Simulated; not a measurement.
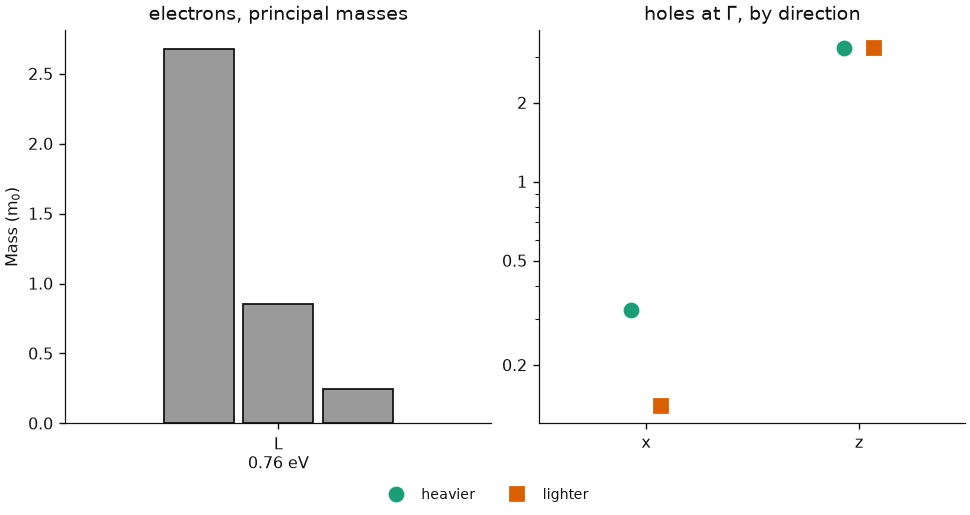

Effective masses at the band extrema of CdI2-type ZrSe$_{2}$, space group P-3m1, 3 atoms in the cell, in a cell relaxed beforehand (a = 3.810 Å, c = 6.417 Å (hexagonal axes)), in units of the free-electron mass, from finite differences of the levels. Left, the three principal masses of each conduction valley, with its energy above the valence top; right, the masses of the bands that meet at the valence top.

Method: r2SCAN, all-electron LAPW, no spin polarisation, no spin-orbit coupling, 8×8×4 k mesh.

**What are the masses of the lowest valley?**

It lies at L, 0.76 eV above the valence top, with principal masses 2.68, 0.852 and 0.249. Its 3 equivalent valleys give a density-of-states mass N^(2/3) (m1 m2 m3)^(1/3) = 1.72.

**How do the hole masses depend on direction?**

Along x (in the plane) 0.325 and 0.14; along z (along c) 3.23 and 3.23.

Not shown: a further valence band at Γ, 0.122 eV under the top.

Spin-orbit coupling is left out, which matters for Se. LDA, GGA and most meta-GGA functionals understate gaps. Without spin-orbit coupling the bands that meet at the top aren't the heavy and light holes of experiment. An understated gap makes light masses too light.

Timing: the run behind this (3 atoms in its input) took 25 s on 2 threads of Arm Neoverse V1, with a peak memory of 0.49 GiB. Launch command: `dft run input.yaml --threads 2 --pin off --max-ram 6144MiB --backend cpu --events-out ev --progress --plain --runs-dir out`. The host was shared, so the time is rough. The program was a development build.
